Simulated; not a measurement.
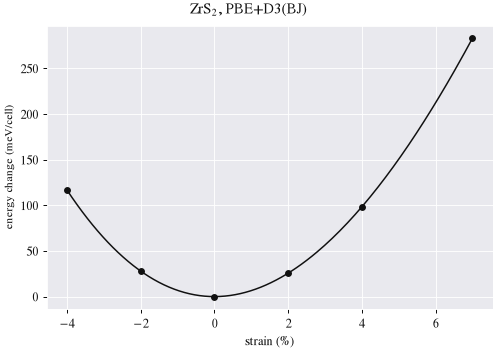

How it was computed, with an electronic-structure code: a free-standing sheet under strain in its plane, atoms relaxed at each strain, energy counts from the given unstrained cell, the sheet is isolated along c, plane waves with PAW datasets, Γ-centred k mesh. Level: PBE with D3(BJ), no spin polarisation.

wave cutoff 420 eV; k mesh 9×9×1; occupations Gaussian; smearing width 0.02 eV; boundary isolated; strain kind biaxial.

The given structure:
```xyz
3
Lattice="3.6486 0.0000 0.0000 -1.8243 3.1598 0.0000 0.0000 0.0000 31.8415" Properties=species:S:1:pos:R:3 pbc="T T T"
S     1.8243    1.0533   14.4621
Zr    0.0000    0.0000   15.9207
S     0.0000    2.1065   17.3794
```

Caption: Energy change against strain for ZrS₂ (a slab or sheet, periodic in two directions).

The energy rises on both sides of the starting structure, which is therefore the lowest of these points. The energy change is 117 meV/cell at strain −4 % and 283 meV/cell at 7 %; the lowest computed point is at strain 0 % (0 meV/cell), and no other minimum shows among the points.

Note: a crossing between the sampled k points may be missed; odd k mesh can miss points on the zone edge.

Input of one of the runs behind the figure:
```
crystal:
  lattice:
    - [3.7215395944, 0.0, 0.0]
    - [-1.8607697972, 3.2229478299, 0.0]
    - [0.0, 0.0, 31.8415096473]
  atoms:
    - { symbol: S, position: [0.6666666667, 0.3333333333, 0.4541937806] }
    - { symbol: Zr, position: [0.0, 0.0, 0.5] }
    - { symbol: S, position: [0.3333333333, 0.6666666667, 0.5458062194] }
  periodic: [true, true, false]
basis:
  ecutwfc: 420
kpoints:
  mp_grid: { grid: [9, 9, 1] }
  band_path:
    path:
      - [0, 0, 0]
      - [0.5, 0, 0]
      - [0.333333333333, 0.333333333333, 0]
      - [0, 0, 0]
    npoints: 8
hamiltonian:
  xc: pbe
  dispersion: d3bj
scf:
  occupations: { method: gaussian, width: 0.02 }
output:
  forces: true
  stress: true
  eigenvalues: true
relax:
  adjacent_minimum: "off"
  f_tol: 0.01
  max_steps: 40
```

Wall time of the runs with 3 atoms in the input: PBE+D3(BJ) relaxation (5 runs), 28 to 39 s each on one thread (processor not recorded); PBE+D3(BJ) cell relaxation, 40 s on one thread of Arm Neoverse V2. Launch command of the longest: `dft run input.yaml --threads 1 --pin off --max-ram 2560MiB --backend cpu --events-out ev --progress --plain --runs-dir out`. This isn't a like-for-like benchmark. Some hosts were shared, so the times are rough. The program was a development build.
